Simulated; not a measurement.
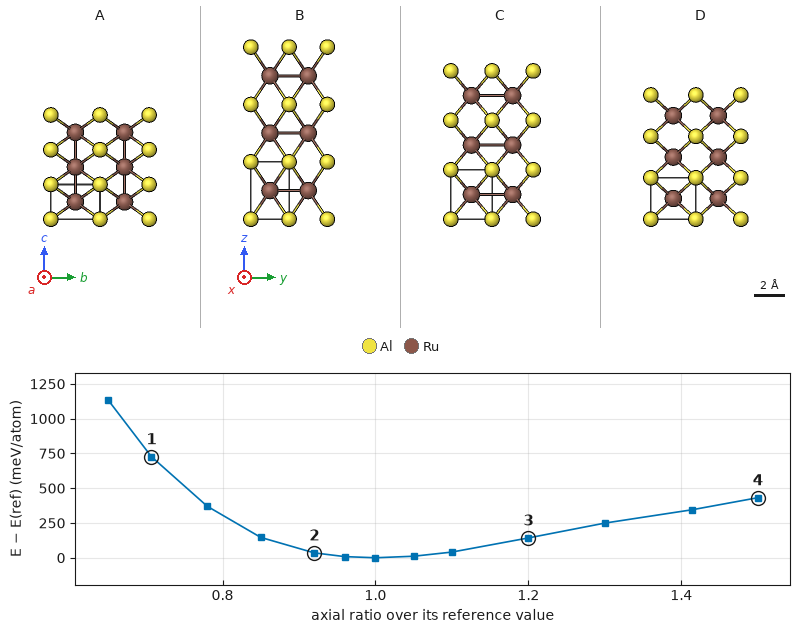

A scan of solid AlRu (Pm-3m): the ratio of the cell's length along z to its lengths across, counted as 1 for the reference, is changed at fixed volume (a tetragonal or Bain path), with the atoms kept at their fractional coordinates. x, y and z are the Cartesian axes of the input. The frames are shuffled; the numbered points of the plot belong to them. The picture is a ball-and-stick view of the cell of the calculation, repeated 2 × 2 × 3 with one cell outlined, seen along the a axis.

All numbers below come from an electronic-structure code, DFT PBE, scalar-relativistic, plane waves, PAW. Settings: plane-wave cutoff 420 eV; k-point mesh 22 × 22 × 22; occupations gaussian; smearing width 0.15 eV; no spin polarisation. Energies (free energies at the smearing named) are counted from the relaxed crystal.

Which frame belongs to which numbered point?

Point 1 is frame A (the relative ratio 0.707, 727 meV/atom); 2 is frame D (the relative ratio 0.92, 35 meV/atom); 3 is frame C (the relative ratio 1.20, 142 meV/atom); 4 is frame B (the relative ratio 1.50, 431 meV/atom). Of the computed points the lowest is at the relative ratio 1.00, 0 meV/atom. The distortion takes the space group from Pm-3m to P4/mmm. At the relative ratio 1.50 the cell of the drawing goes a 3.004 → 2.624 Å, b 3.004 → 2.624 Å, c 3.004 → 3.936 Å.

Run times: 13 of the runs behind this (PBE single point; inputs of 2 atoms) took 6.1 to 19 s of wall time each (median 15 s), on one thread of Arm Neoverse V2. Launch command: `dft run input.yaml --threads 1 --pin off --max-ram 2560MiB --backend cpu --events-out ev --progress --plain --runs-dir out`. The hosts were shared with other jobs. The program was a development build.
